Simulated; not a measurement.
```
CELL_PARAMETERS angstrom
3.43931 0.00000 0.00000
0.00000 3.43931 0.00000
0.00000 0.00000 29.73950
ATOMIC_POSITIONS crystal
As 0.00000 0.00000 0.28582
Nb 0.50000 0.50000 0.31758
As 0.50000 0.00000 0.38327
Nb 0.00000 0.50000 0.41504
As 0.50000 0.50000 0.48048
Nb 0.00000 0.00000 0.51259
As 0.00000 0.50000 0.57767
Nb 0.50000 0.00000 0.61409
C 0.50000 0.50000 0.65290
H 0.50000 0.50000 0.69009
```

Computed without spin polarisation.

Computed with DFT PBEsol, scalar-relativistic, plane waves, PAW.

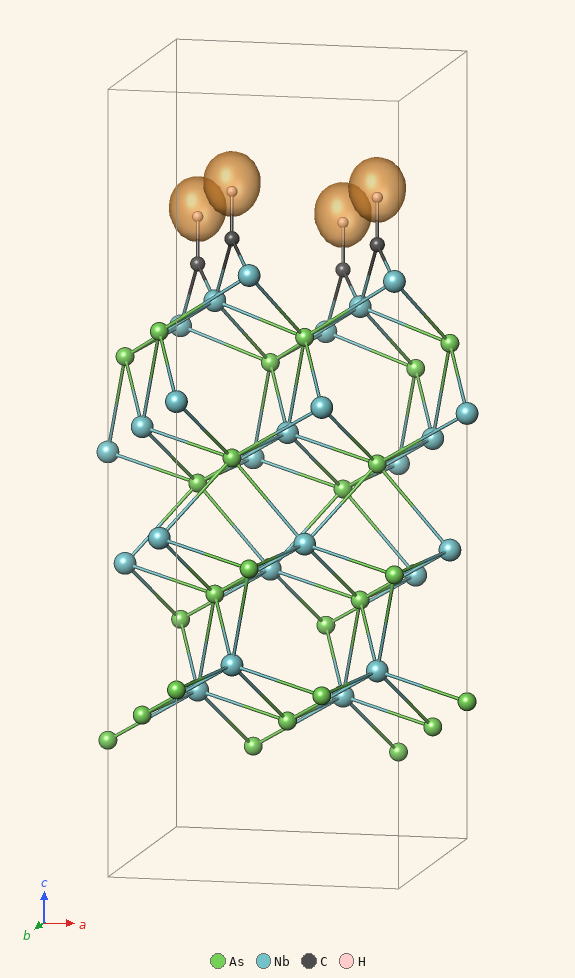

Nb₄As₄HC (slab). Isosurface of the ELF at 0.9 (orange), seen at an oblique angle. Only the valence region is drawn (cores and ρ < 0.01 e/Å³ removed). Sticks mark near contacts.

In a PAW calculation such maps are meaningful between the atoms, not at the nuclei.

Describe the localisation domains.

Answer. At this value the surface marks out one region around a hydrogen nucleus, counted in one cell of 10 atoms. Counts are for one cell; the picture repeats the cell along the surface. Along the contacts the grid gives the following. C–H (1.11 Å): the ELF climbs to about 1 towards the hydrogen, as it does in any bond to H (an ordinary covalent bond to hydrogen). Nb–C (2.07 Å): the ELF peaks at about 0.85 in the valence shell of C, 0.6 Å from its nucleus, and is about 0.45 at the midpoint.

Does the calculation give a band gap?

Answer. It has no gap at the Fermi level in this calculation.

The PBEsol relaxation behind this (10 atoms in its input) took 3.8 min (wall time) on 2 threads of Intel Xeon Platinum 8259CL (Skylake/Cascade Lake), with a peak memory of 0.94 GiB. The command was `dft run input.yaml --threads 2 --pin off --max-ram 5120MiB --backend cpu --events-out ev --progress --plain --runs-dir out`. The host was shared, and the program was a development build.
